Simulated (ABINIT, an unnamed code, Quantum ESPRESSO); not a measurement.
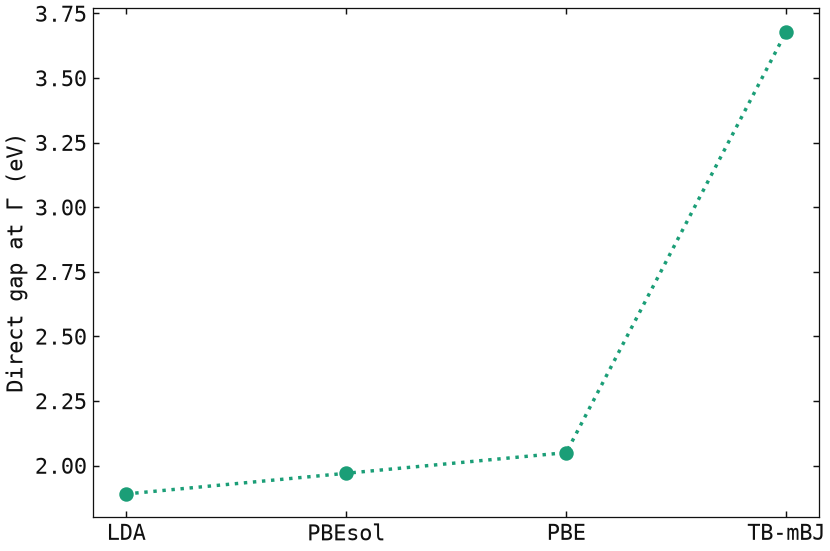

Direct gap at Γ, by several methods on one cell of SnO₂, space group R-3m, 3 atoms in the primitive cell; a = 3.234 Å, c = 14.402 Å (hexagonal axes). All runs are without spin-orbit coupling and carry no moments. The smallest gap is indirect or lies off these points.

> How do the methods rank at Γ?

From low to high: LDA 1.89, PBEsol 1.97, PBE 2.05, TB-mBJ 3.68 eV. Too close to rank are PBEsol against PBE (different programs, potentials and cutoffs).

| method | program | Γ (eV) |
| --- | --- | --- |
| LDA | Quantum ESPRESSO | 1.89 |
| PBEsol | Quantum ESPRESSO | 1.97 |
| PBE | unnamed-code LAPW | 2.05 |
| TB-mBJ | ABINIT | 3.68 |

Settings. LDA: GBRV 1.5 LDA, 10×10×10 k mesh, 925 eV cutoff, Fermi-Dirac smearing of 0.05 eV (Quantum ESPRESSO 7.5). PBEsol: GBRV 1.5 PBEsol, 10×10×10 k mesh, 925 eV cutoff, Fermi-Dirac smearing of 0.05 eV (Quantum ESPRESSO). PBE: all-electron LAPW, 10×10×10 k mesh, Fermi-Dirac smearing of 0.05 eV (unnamed code). TB-mBJ: JTH PAW LDA v2.0, 7×7×7 k mesh, 762 eV cutoff, Fermi-Dirac smearing of 0.05 eV (ABINIT).

The runs come from different programs and meshes, which adds differences of its own. The usual form of SnO2 is rutile. LDA, GGA and most meta-GGA functionals understate gaps. TB-mBJ: the constant c of TB-mBJ comes from the pseudo density here, which moves gaps by up to 0.3 eV between sets of potentials. TB-mBJ: the PAW data sets were made with another functional. Over all k points computed the smallest gap is 1.77 eV in LDA, 1.86 eV in PBEsol, 1.94 eV in PBE and 3.63 eV in TB-mBJ.

Wall-clock with 3 atoms in the input: PBE band structure in the unnamed code, 28 s on 2 threads. Time covers all that its run computed. The hosts were shared with other jobs. The unnamed code was a development build.
